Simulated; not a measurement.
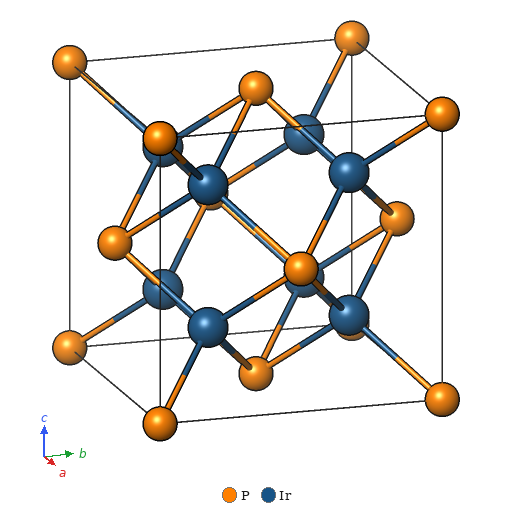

System: PIr₂, space group Fm-3m (No. 225). The picture shows the conventional cell.

Starting cell:
```
CELL_PARAMETERS angstrom
0.00000 2.77395 2.77395
2.77395 0.00000 2.77395
2.77395 2.77395 0.00000
ATOMIC_POSITIONS crystal
P 0.00000 0.00000 0.00000
Ir 0.25000 0.25000 0.25000
Ir 0.75000 0.75000 0.75000
```

Method: plane-wave density functional theory, PAW datasets, Gaussian smearing 0.15 eV: harmonic lattice thermodynamics at fixed volume from displacements in the supercell given; kB is Boltzmann's constant. Level: r2SCAN, no spin polarisation.

PAW set soft_2; wave cutoff 500 eV; k mesh of unit cell 10×10×10; supercell (2, 2, 2).

Predict the phonon free energy and phonon entropy against temperature. The temperature takes the values 100, 200, 300, 400, 500, 600, 700, 800, 900, 1000 K.

The phonon free energy falls from 34 meV/atom at temperature 100 K to −354 meV/atom at 1000 K. The phonon entropy rises from 1.166 kB/atom at temperature 100 K to 7.136 kB/atom at 1000 K. The zero point phonon energy is 38.2 meV/atom.

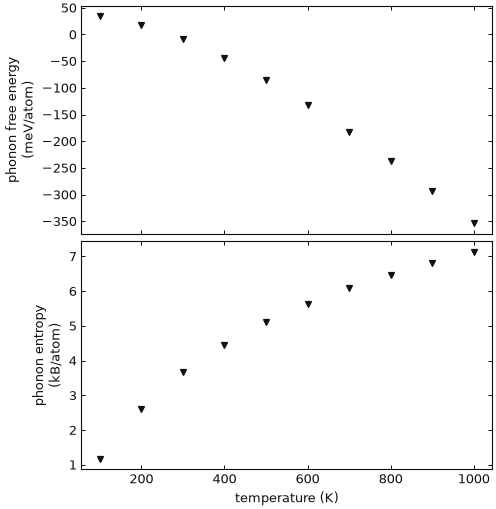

Keep in mind: a metal or a gap under 0.1 eV, low and unstable modes depend on mesh and smearing.

Cost: the r2SCAN phonon run behind this took 77 s of wall time on 4 threads of Intel Xeon 6975P-C (Granite Rapids), with a peak memory of 4 GiB. The command was `dft run input.yaml --threads 4 --pin off --max-ram 7168MiB --backend cpu --events-out ev --progress --plain --runs-dir out`. The host was shared, so the time is rough. The program was a development build.
